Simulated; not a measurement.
Geometry relaxation, with input and output: Ga8Sb8HCF3 (part 1 of 3)

- system: Ga8Sb8HCF3 (slab, 21 atoms in the cell)
- method: DFT PBE+D3(BJ), scalar-relativistic, plane waves, PAW, no spin polarisation

The structure derives from an entry of the Crystallography Open Database. The input holds or restrains some coordinates. Forces given for the steps count only the free coordinates. It belongs to a series of runs on one base structure; here: 1 CHF3 a cell, donor, over a top Sb site.

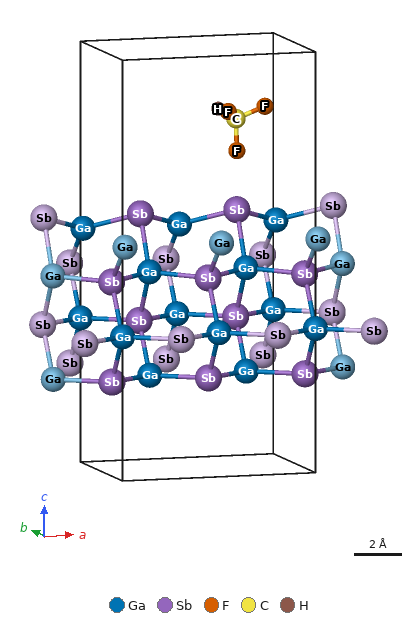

*The starting structure (ball-and-stick view of the cell of the calculation, with the vacuum cut short, seen slightly off an axis; neighbours outside the cell are drawn fainter). An atom can appear more than once, as a periodic image.*

Input
```yaml
crystal:
  lattice:
    - [8.6680824697, 0.0, 0.0]
    - [0.0, 6.1292598942, 0.0]
    - [0.0, 0.0, 26.3662618523]
  atoms:
    - { symbol: Ga, position: [0.25, 0.5, 0.3034180593] }
    - { symbol: Ga, position: [0.75, 0.5, 0.3034180593] }
    - { symbol: Sb, position: [0.5, 0.25, 0.3034180593] }
    - { symbol: Sb, position: [0.0, 0.25, 0.3034180593] }
    - { symbol: Ga, position: [0.5, 0.0, 0.385607208] }
    - { symbol: Ga, position: [0.0, 0.0, 0.385607208] }
    - { symbol: Sb, position: [0.75, 0.75, 0.385607208] }
    - { symbol: Sb, position: [0.25, 0.75, 0.385607208] }
    - { symbol: Ga, position: [0.75, 0.5081177981, 0.4731506852] }
    - { symbol: Ga, position: [0.25, 0.5081177981, 0.4731506852] }
    - { symbol: Sb, position: [0.0, 0.257636995, 0.4676106033] }
    - { symbol: Sb, position: [0.5, 0.257636995, 0.4676106033] }
    - { symbol: Ga, position: [0.0, -0.0593649517, 0.5347020856] }
    - { symbol: Ga, position: [0.5, -0.0593649517, 0.5347020856] }
    - { symbol: Sb, position: [0.25, 0.7227452507, 0.5618591519] }
    - { symbol: Sb, position: [0.75, 0.7227452507, 0.5618591519] }
    - { symbol: F, position: [0.8963664853, 0.7279161832, 0.7296948514] }
    - { symbol: C, position: [0.7471222137, 0.7301819013, 0.7113115097] }
    - { symbol: F, position: [0.6680738734, 0.5511368688, 0.7296948514] }
    - { symbol: F, position: [0.75, 0.7227452507, 0.6589529309] }
    - { symbol: H, position: [0.6884374276, 0.8817460497, 0.7238350901] }
basis:
  ecutwfc: 420
kpoints:
  mp_grid: { grid: [2, 3, 1] }
hamiltonian:
  xc: pbe
  dispersion: d3bj
scf:
  occupations: { method: gaussian, width: 0.1 }
output:
  forces: true
  eigenvalues: true
  write_density: true
  write_potential: true
  elf: true
  volumetric_format: npy
relax:
  adjacent_minimum: "off"
  f_tol: 0.04
  max_steps: 100
  constraints: [{ sites: [0, 1, 2, 3, 4, 5, 6, 7] }]
efield:
  axis: 3
  dipole_correction: true
  ramp_width: 0.04
```

Machine: 4 threads of Intel Xeon (Granite Rapids), 32 GiB of memory available, shared host.

Run as:
```bash
dft run input.yaml --threads 4 --pin off --max-ram 10240MiB --backend cpu --events-out ev --progress --plain --runs-dir out
```

What the program printed
```
Engine: dft, x86_64-unknown-linux-gnu
Pseudopotentials: kind: paw
Pseudopotential: Ga, paw, valence charge 13, recommended cutoff 420 eV (normal), Ga.paw
Pseudopotential: Sb, paw, valence charge 15, recommended cutoff 420 eV (normal), Sb.paw
Pseudopotential: F, paw, valence charge 7, recommended cutoff 420 eV (normal), F.paw
Pseudopotential: C, paw, valence charge 4, recommended cutoff 420 eV (normal), C.paw
Pseudopotential: H, paw, valence charge 1, recommended cutoff 420 eV (normal), H.paw
Functional definition: PBE
  parameter kappa = 0.804
  parameter beta = 0.06672455060314922
  exchange = pbe_x(kappa = kappa, mu = beta*pi^2/3)
  correlation = pbe_c(beta = beta)
Crystal: 21 atoms, lattice volume = 1400.811 Å³
Basis set: ecut = 420 eV, 27417 PW (Γ), exchange–correlation on 120×90×360 points (8 copies of the dense FFT grid, shifted against one another)
Bands: 150, of which v1, the nominal top of the filled ones, is band 125 counted from 1 (124 counted from 0)
Symmetry: 1 space group operations
Space group: P1 (ITA 1), of the structure as read, at distance tolerance 1.1e-4 Å
k-points: 4 of 6 (time reversal used)
Non-local potential: Ga, projectors of the file, l = 0: 2, l = 1: 2, l = 2: 3, l = 3: 1
Non-local potential: Sb, projectors of the file, l = 0: 2, l = 1: 2, l = 2: 2, l = 3: 2
Non-local potential: F, projectors of the file, l = 0: 2, l = 1: 2, l = 2: 1
Non-local potential: C, projectors of the file, l = 0: 2, l = 1: 2, l = 2: 1
Non-local potential: H, projectors of the file, l = 0: 2, l = 1: 1
PAW form: soft (Blöchl's): semilocal exchange-correlation on the pseudo side does not see the compensation charge
PAW one-centre angular grid: Ga, 590 points (default); XC on 64 Gauss nodes
PAW one-centre angular grid: Sb, 590 points (default); XC on 64 Gauss nodes
PAW one-centre angular grid: F, 110 points (default); XC on 64 Gauss nodes
PAW one-centre angular grid: C, 110 points (default); XC on 64 Gauss nodes
PAW one-centre angular grid: H, 110 points (default); XC on 64 Gauss nodes
Initial density: superposition of atomic densities (neutral atoms: chi_scale 0, normalization atom), corrected by the library's trained network
Initial wavefunctions: pseudopotential atomic-orbital guess
Functional: x = pbe(κ = 0.804, μ = 0.2195149727645171), c = pbe(β = 0.06672455060314922)
SCF iter   1: F=—  HF=-84832.390507 eV  |F-HF|=—  |Δ(HF+E_count)|=         —  Δρ=2.40e-3  dr2=3.05e-1  ethr=1.77e-3  p=-0.046 e·Å  D=-5.97e-3 V/Å  ΔV_dip=0.16 eV  dr2_dipole=1.35e-3  V_vac-E_F(+/−)=4.68/4.52 eV  ⟨swp⟩=6.5  Hψ=2537  notcnv=0  defer=17
efield: sawtooth ramp at fractional position 0.9966 (placed from the atoms, in the widest stretch of the axis that holds none; the zero of the levels goes with the place), width 0.0400; the density the first Hamiltonian is built on has a dipole p = -0.046 e·Å; the dipole correction subtracts the counter field D = -5.97e-3 V/Å, which shifts the + side's vacuum level by +0.16 eV against the − side's; the planar-averaged density in the ramp window peaks in size at 1.6e-5 e/Å³
preconditioner: auto → Resta (q_TF=auto, 2.047 Å⁻¹)  ε∞=1.9  [insulator: Δε(μ)=0.383 eV  Ē_g=13.107 eV  σ=0.100 eV  W_gap=0.99  n_scr=194 (ndim 8)  ℏωp=12.7 eV  f_vac=0.597  D(μ)=0.14/eV (n_scr^D=0)  ε∞_Penn≈1.9  vacuum switching on, ρ_ref=1.2e-2 e/Å³]
SCF iter   2: F=—  HF=-84832.352717 eV  |F-HF|=—  |Δ(HF+E_count)|=   3.78e-2  Δρ=1.33e-3  dr2=4.19e-1  ethr=1.22e-4  p=-0.008 e·Å  D=-9.75e-4 V/Å  ΔV_dip=0.03 eV  dr2_dipole=2.38e-1  V_vac-E_F(+/−)=4.35/4.32 eV  ⟨swp⟩=2.0  Hψ=885  notcnv=0  defer=66
preconditioner: auto → LDOS  [insulator: Δε(μ)=0.280 eV  Ē_g=13.111 eV  σ=0.100 eV  W_gap=0.94  n_scr=194 (ndim 8)  ℏωp=12.7 eV  f_vac=0.597  D(μ)=1.04/eV (n_scr^D=2)  ε∞_Penn≈1.9  β→1.0]
SCF iter   3: F=—  HF=-84832.330015 eV  |F-HF|=—  |Δ(HF+E_count)|=   2.27e-2  Δρ=1.13e-3  dr2=1.25e-1  ethr=1.22e-4  p=0.338 e·Å  D=4.37e-2 V/Å  ΔV_dip=-1.15 eV  dr2_dipole=5.86e-2  V_vac-E_F(+/−)=3.29/4.44 eV  ⟨swp⟩=2.0  Hψ=676  notcnv=0  defer=66
SCF iter   4: F=—  HF=-84832.314913 eV  |F-HF|=—  |Δ(HF+E_count)|=   1.51e-2  Δρ=7.54e-4  dr2=1.68e-2  ethr=5.00e-5  p=0.271 e·Å  D=3.50e-2 V/Å  ΔV_dip=-0.92 eV  dr2_dipole=4.29e-3  V_vac-E_F(+/−)=3.50/4.43 eV  ⟨swp⟩=2.0  Hψ=1098  notcnv=0  defer=66
SCF iter   5: F=—  HF=-84832.311802 eV  |F-HF|=—  |Δ(HF+E_count)|=   3.11e-3  Δρ=1.54e-4  dr2=1.31e-3  ethr=6.70e-6  p=0.243 e·Å  D=3.14e-2 V/Å  ΔV_dip=-0.83 eV  dr2_dipole=4.64e-4  V_vac-E_F(+/−)=3.58/4.41 eV  ⟨swp⟩=2.0  Hψ=1031  notcnv=0  defer=66
SCF iter   6: F=—  HF=-84832.311681 eV  |F-HF|=—  |Δ(HF+E_count)|=   1.22e-4  Δρ=7.59e-5  dr2=1.32e-4  ethr=5.24e-7  p=0.238 e·Å  D=3.08e-2 V/Å  ΔV_dip=-0.81 eV  dr2_dipole=3.79e-5  V_vac-E_F(+/−)=3.60/4.41 eV  ⟨swp⟩=2.0  Hψ=1029  notcnv=0  defer=66
SCF iter   7: F=-84832.311674 eV  HF=-84832.311674 eV  |F-HF|=1.56e-7  |Δ(HF+E_count)|=   6.30e-6  Δρ=2.23e-5  dr2=1.06e-5  ethr=1.60e-8  p=0.236 e·Å  D=3.05e-2 V/Å  ΔV_dip=-0.80 eV  dr2_dipole=1.06e-7  V_vac-E_F(+/−)=3.60/4.41 eV  ⟨swp⟩=20.8  Hψ=6243  notcnv=0
SCF 1 converged in 7 iterations: F = -84832.311674 eV  dr2 = 1.06e-5
  greatest PAW one-centre occupation: 0.996 electrons in one spin orbital (limit 2), on the Sb atom at site 15 (counted from 0), in its partial waves of l = 2
relax step   1: F+E_penalty+E_count = -84832.31167425 eV  Δ(F+E_penalty+E_count) = +0.000e0 eV  max|allowed force component| = 2.137e0 eV/Å  Δτ_max = 0.0000 Å  (7 SCF iters, dr2 threshold 4.00e-5 eV, accepted)
Initial density: handed on by an earlier stage of this run
Initial wavefunctions: those handed on with the density
iter 1 solved again at ethr=8.83e-5 eV; its pass at ethr=3.10e-3 eV (dr2=2.21e-1 eV) is discarded
SCF iter   1: F=—  HF=-84832.617251 eV  |F-HF|=—  |Δ(HF+E_count)|=         —  Δρ=8.07e-3  dr2=2.19e-1  ethr=8.83e-5  p=0.236 e·Å  D=3.05e-2 V/Å  ΔV_dip=-0.80 eV  dr2_dipole=1.82e-3  V_vac-E_F(+/−)=3.62/4.42 eV  ⟨swp⟩=2.0  Hψ=2152  notcnv=0  defer=68
efield: sawtooth ramp at fractional position 0.9966 (handed on by an earlier solve), width 0.0400; the density the first Hamiltonian is built on has a dipole p = 0.236 e·Å; the dipole correction subtracts the counter field D = 3.05e-2 V/Å, which shifts the + side's vacuum level by -0.80 eV against the − side's; the planar-averaged density in the ramp window peaks in size at 2.3e-6 e/Å³
preconditioner: auto → LDOS  [insulator: Δε(μ)=0.311 eV  Ē_g=13.146 eV  σ=0.100 eV  W_gap=0.97  n_scr=194 (ndim 8)  ℏωp=12.7 eV  f_vac=0.598  D(μ)=0.52/eV (n_scr^D=2)  ε∞_Penn≈1.9  β→1.0]
SCF iter   2: F=—  HF=-84832.666338 eV  |F-HF|=—  |Δ(HF+E_count)|=   4.91e-2  Δρ=5.19e-3  dr2=2.53e-1  ethr=8.75e-5  p=0.186 e·Å  D=2.40e-2 V/Å  ΔV_dip=-0.63 eV  dr2_dipole=4.71e-4  V_vac-E_F(+/−)=3.78/4.41 eV  ⟨swp⟩=3.0  Hψ=1312  notcnv=0  defer=68
SCF iter   3: F=—  HF=-84832.604711 eV  |F-HF|=—  |Δ(HF+E_count)|=   6.16e-2  Δρ=2.30e-3  dr2=4.96e-2  ethr=8.75e-5  p=0.169 e·Å  D=2.19e-2 V/Å  ΔV_dip=-0.58 eV  dr2_dipole=1.59e-4  V_vac-E_F(+/−)=3.84/4.41 eV  ⟨swp⟩=3.0  Hψ=1250  notcnv=0  defer=68
SCF iter   4: F=—  HF=-84832.591180 eV  |F-HF|=—  |Δ(HF+E_count)|=   1.35e-2  Δρ=4.22e-4  dr2=1.68e-3  ethr=1.98e-5  p=0.190 e·Å  D=2.46e-2 V/Å  ΔV_dip=-0.65 eV  dr2_dipole=3.91e-6  V_vac-E_F(+/−)=3.77/4.41 eV  ⟨swp⟩=3.0  Hψ=1092  notcnv=0  defer=68
SCF iter   5: F=—  HF=-84832.590803 eV  |F-HF|=—  |Δ(HF+E_count)|=   3.77e-4  Δρ=1.28e-4  dr2=1.26e-4  ethr=6.71e-7  p=0.191 e·Å  D=2.47e-2 V/Å  ΔV_dip=-0.65 eV  dr2_dipole=1.12e-7  V_vac-E_F(+/−)=3.76/4.41 eV  ⟨swp⟩=3.0  Hψ=1059  notcnv=0  defer=68
SCF iter   6: F=-84832.590778 eV  HF=-84832.590780 eV  |F-HF|=1.28e-6  |Δ(HF+E_count)|=   2.34e-5  Δρ=2.57e-5  dr2=5.16e-6  ethr=4.00e-8  p=0.191 e·Å  D=2.47e-2 V/Å  ΔV_dip=-0.65 eV  dr2_dipole=1.94e-8  V_vac-E_F(+/−)=3.76/4.41 eV  ⟨swp⟩=19.2  Hψ=6190  notcnv=0
SCF 2 converged in 6 iterations: F = -84832.590778 eV  dr2 = 5.16e-6
[... from here on the iterations of each SCF are left out, up to the last one ...]
relax step   2: F+E_penalty+E_count = -84832.59077825 eV  Δ(F+E_penalty+E_count) = -2.791e-1 eV  max|allowed force component| = 8.429e-1 eV/Å  Δτ_max = 0.1967 Å  (6 SCF iters, dr2 threshold 1.00e-4 eV, accepted)
efield: sawtooth ramp at fractional position 0.9966 (handed on by an earlier solve), width 0.0400; the density the first Hamiltonian is built on has a dipole p = 0.191 e·Å; the dipole correction subtracts the counter field D = 2.47e-2 V/Å, which shifts the + side's vacuum level by -0.65 eV against the − side's; the planar-averaged density in the ramp window peaks in size at 1.6e-6 e/Å³
preconditioner: auto → LDOS  [insulator: Δε(μ)=0.299 eV  Ē_g=13.147 eV  σ=0.100 eV  W_gap=0.96  n_scr=194 (ndim 8)  ℏωp=12.7 eV  f_vac=0.598  D(μ)=0.60/eV (n_scr^D=2)  ε∞_Penn≈1.9  β→1.0]
SCF 3 converged in 7 iterations: F = -84832.697671 eV  dr2 = 6.23e-7
relax step   3: F+E_penalty+E_count = -84832.69767146 eV  Δ(F+E_penalty+E_count) = -1.069e-1 eV  max|allowed force component| = 1.209e-1 eV/Å  Δτ_max = 0.1920 Å  (7 SCF iters, dr2 threshold 4.44e-5 eV, accepted)
efield: sawtooth ramp at fractional position 0.9966 (handed on by an earlier solve), width 0.0400; the density the first Hamiltonian is built on has a dipole p = 0.167 e·Å; the dipole correction subtracts the counter field D = 2.16e-2 V/Å, which shifts the + side's vacuum level by -0.57 eV against the − side's; the planar-averaged density in the ramp window peaks in size at 2.1e-6 e/Å³
preconditioner: auto → LDOS  [insulator: Δε(μ)=0.307 eV  Ē_g=13.132 eV  σ=0.100 eV  W_gap=0.97  n_scr=194 (ndim 8)  ℏωp=12.7 eV  f_vac=0.596  D(μ)=0.56/eV (n_scr^D=2)  ε∞_Penn≈1.9  β→1.0]
SCF 4 converged in 8 iterations: F = -84832.751456 eV  dr2 = 4.76e-8
relax step   4: F+E_penalty+E_count = -84832.75145581 eV  Δ(F+E_penalty+E_count) = -5.378e-2 eV  max|allowed force component| = 7.344e-2 eV/Å  Δτ_max = 0.1932 Å  (8 SCF iters, accepted)
efield: sawtooth ramp at fractional position 0.9966 (handed on by an earlier solve), width 0.0400; the density the first Hamiltonian is built on has a dipole p = 0.154 e·Å; the dipole correction subtracts the counter field D = 1.99e-2 V/Å, which shifts the + side's vacuum level by -0.53 eV against the − side's; the planar-averaged density in the ramp window peaks in size at 1.6e-6 e/Å³
preconditioner: auto → LDOS  [insulator: Δε(μ)=0.311 eV  Ē_g=13.122 eV  σ=0.100 eV  W_gap=0.97  n_scr=194 (ndim 8)  ℏωp=12.7 eV  f_vac=0.595  D(μ)=0.58/eV (n_scr^D=2)  ε∞_Penn≈1.9  β→1.0]
SCF 5 converged in 8 iterations: F = -84832.783137 eV  dr2 = 5.39e-8
relax step   5: F+E_penalty+E_count = -84832.78313749 eV  Δ(F+E_penalty+E_count) = -3.168e-2 eV  max|allowed force component| = 5.396e-2 eV/Å  Δτ_max = 0.1948 Å  (8 SCF iters, accepted)
efield: sawtooth ramp at fractional position 0.9966 (handed on by an earlier solve), width 0.0400; the density the first Hamiltonian is built on has a dipole p = 0.145 e·Å; the dipole correction subtracts the counter field D = 1.87e-2 V/Å, which shifts the + side's vacuum level by -0.49 eV against the − side's; the planar-averaged density in the ramp window peaks in size at 1.7e-6 e/Å³
preconditioner: auto → LDOS  [insulator: Δε(μ)=0.314 eV  Ē_g=13.118 eV  σ=0.100 eV  W_gap=0.97  n_scr=194 (ndim 8)  ℏωp=12.7 eV  f_vac=0.595  D(μ)=0.59/eV (n_scr^D=2)  ε∞_Penn≈1.9  β→1.0]
SCF 6 converged in 8 iterations: F = -84832.799275 eV  dr2 = 5.91e-8
relax step   6: F+E_penalty+E_count = -84832.79927516 eV  Δ(F+E_penalty+E_count) = -1.614e-2 eV  max|allowed force component| = 6.542e-2 eV/Å  Δτ_max = 0.1949 Å  (8 SCF iters, accepted)
efield: sawtooth ramp at fractional position 0.9966 (handed on by an earlier solve), width 0.0400; the density the first Hamiltonian is built on has a dipole p = 0.136 e·Å; the dipole correction subtracts the counter field D = 1.75e-2 V/Å, which shifts the + side's vacuum level by -0.46 eV against the − side's; the planar-averaged density in the ramp window peaks in size at 2.0e-6 e/Å³
preconditioner: auto → LDOS  [insulator: Δε(μ)=0.310 eV  Ē_g=13.109 eV  σ=0.100 eV  W_gap=0.97  n_scr=194 (ndim 8)  ℏωp=12.7 eV  f_vac=0.594  D(μ)=0.62/eV (n_scr^D=2)  ε∞_Penn≈1.9  β→1.0]
SCF 7 converged in 7 iterations: F = -84832.804493 eV  dr2 = 3.02e-7
relax step   7: F+E_penalty+E_count = -84832.80449257 eV  Δ(F+E_penalty+E_count) = -5.217e-3 eV  max|allowed force component| = 8.328e-2 eV/Å  Δτ_max = 0.1517 Å  (7 SCF iters, dr2 threshold 2.31e-6 eV, accepted)
efield: sawtooth ramp at fractional position 0.9966 (handed on by an earlier solve), width 0.0400; the density the first Hamiltonian is built on has a dipole p = 0.131 e·Å; the dipole correction subtracts the counter field D = 1.69e-2 V/Å, which shifts the + side's vacuum level by -0.45 eV against the − side's; the planar-averaged density in the ramp window peaks in size at 1.4e-6 e/Å³
preconditioner: auto → LDOS  [insulator: Δε(μ)=0.310 eV  Ē_g=13.105 eV  σ=0.100 eV  W_gap=0.97  n_scr=194 (ndim 8)  ℏωp=12.7 eV  f_vac=0.594  D(μ)=0.62/eV (n_scr^D=2)  ε∞_Penn≈1.9  β→1.0]
SCF 8 converged in 7 iterations: F = -84832.805999 eV  dr2 = 1.20e-7
relax step   8: F+E_penalty+E_count = -84832.80599946 eV  Δ(F+E_penalty+E_count) = -1.507e-3 eV  max|allowed force component| = 6.133e-2 eV/Å  Δτ_max = 0.0839 Å  (7 SCF iters, dr2 threshold 6.94e-6 eV, accepted)
efield: sawtooth ramp at fractional position 0.9966 (handed on by an earlier solve), width 0.0400; the density the first Hamiltonian is built on has a dipole p = 0.129 e·Å; the dipole correction subtracts the counter field D = 1.66e-2 V/Å, which shifts the + side's vacuum level by -0.44 eV against the − side's; the planar-averaged density in the ramp window peaks in size at 1.6e-6 e/Å³
preconditioner: auto → LDOS  [insulator: Δε(μ)=0.309 eV  Ē_g=13.109 eV  σ=0.100 eV  W_gap=0.97  n_scr=194 (ndim 8)  ℏωp=12.7 eV  f_vac=0.594  D(μ)=0.63/eV (n_scr^D=2)  ε∞_Penn≈1.9  β→1.0]
SCF 9 converged in 6 iterations: F = -84832.806417 eV  dr2 = 1.31e-6
relax step   9: F+E_penalty+E_count = -84832.80641702 eV  Δ(F+E_penalty+E_count) = -4.176e-4 eV  max|allowed force component| = 2.819e-2 eV/Å  Δτ_max = 0.0571 Å  (6 SCF iters, dr2 threshold 2.04e-6 eV, accepted)
iter 1 solved again at ethr=5.09e-10 eV; its pass at ethr=3.10e-3 eV (dr2=1.27e-6 eV) is discarded
SCF iter   1: F=—  HF=-84832.806462 eV  |F-HF|=—  |Δ(HF+E_count)|=         —  Δρ=1.42e-5  dr2=1.27e-6  ethr=5.09e-10  p=0.127 e·Å  D=1.64e-2 V/Å  ΔV_dip=-0.43 eV  dr2_dipole=6.53e-10  V_vac-E_F(+/−)=3.98/4.41 eV  ⟨swp⟩=1.0  Hψ=1416  notcnv=0
efield: sawtooth ramp at fractional position 0.9966 (handed on by an earlier solve), width 0.0400; the density the first Hamiltonian is built on has a dipole p = 0.127 e·Å; the dipole correction subtracts the counter field D = 1.64e-2 V/Å, which shifts the + side's vacuum level by -0.43 eV against the − side's; the planar-averaged density in the ramp window peaks in size at 1.9e-6 e/Å³
preconditioner: auto → LDOS  [insulator: Δε(μ)=0.309 eV  Ē_g=13.107 eV  σ=0.100 eV  W_gap=0.97  n_scr=194 (ndim 8)  ℏωp=12.7 eV  f_vac=0.594  D(μ)=0.63/eV (n_scr^D=2)  ε∞_Penn≈1.9  β→1.0]
SCF iter   2: F=—  HF=-84832.806419 eV  |F-HF|=—  |Δ(HF+E_count)|=   4.36e-5  Δρ=2.13e-5  dr2=3.97e-6  ethr=5.07e-10  p=0.127 e·Å  D=1.64e-2 V/Å  ΔV_dip=-0.43 eV  dr2_dipole=3.79e-8  V_vac-E_F(+/−)=3.98/4.41 eV  ⟨swp⟩=3.0  Hψ=1122  notcnv=0
SCF iter   3: F=—  HF=-84832.806418 eV  |F-HF|=—  |Δ(HF+E_count)|=   1.15e-6  Δρ=3.28e-6  dr2=1.17e-7  ethr=5.07e-10  p=0.127 e·Å  D=1.64e-2 V/Å  ΔV_dip=-0.43 eV  dr2_dipole=1.27e-10  V_vac-E_F(+/−)=3.98/4.41 eV  ⟨swp⟩=3.0  Hψ=1108  notcnv=0
SCF iter   4: F=-84832.806418 eV  HF=-84832.806418 eV  |F-HF|=4.71e-9  |Δ(HF+E_count)|=   2.83e-8  Δρ=8.35e-7  dr2=7.31e-9  ethr=4.00e-11  p=0.127 e·Å  D=1.64e-2 V/Å  ΔV_dip=-0.43 eV  dr2_dipole=4.40e-12  V_vac-E_F(+/−)=3.98/4.41 eV  ⟨swp⟩=13.5  Hψ=4160  notcnv=0
SCF 10 converged in 4 iterations: F = -84832.806418 eV  dr2 = 7.31e-9
relax step  10: F+E_penalty+E_count = -84832.80641768 eV  Δ(F+E_penalty+E_count) = -6.578e-7 eV  max|allowed force component| = 2.801e-2 eV/Å  Δτ_max = 0.0000 Å  (4 SCF iters, accepted)
```

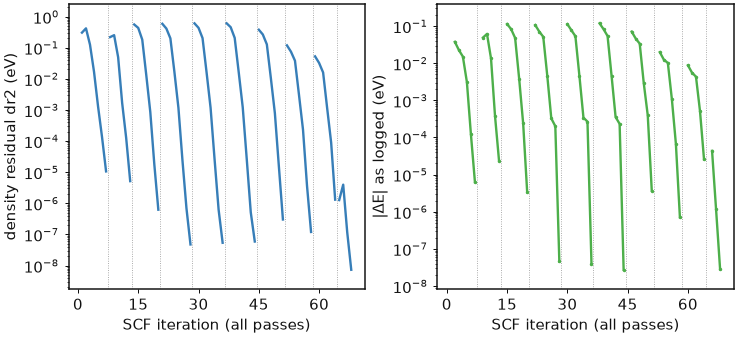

*Convergence of the self-consistent field: density residual dr2 and size of the energy change against the SCF iteration. The dotted lines part the SCF passes of the relaxation: geometry steps, rejected trials and re-solves on a re-selected basis.*

The 10 passes take 4 to 8 iterations each, 68 in all.

The PBE+D3(BJ) relaxation behind this (21 atoms in its input) needed 3.3 min of wall time on 4 threads of Intel Xeon 6975P-C (Granite Rapids). The machine was shared with other jobs. The program was a development build.
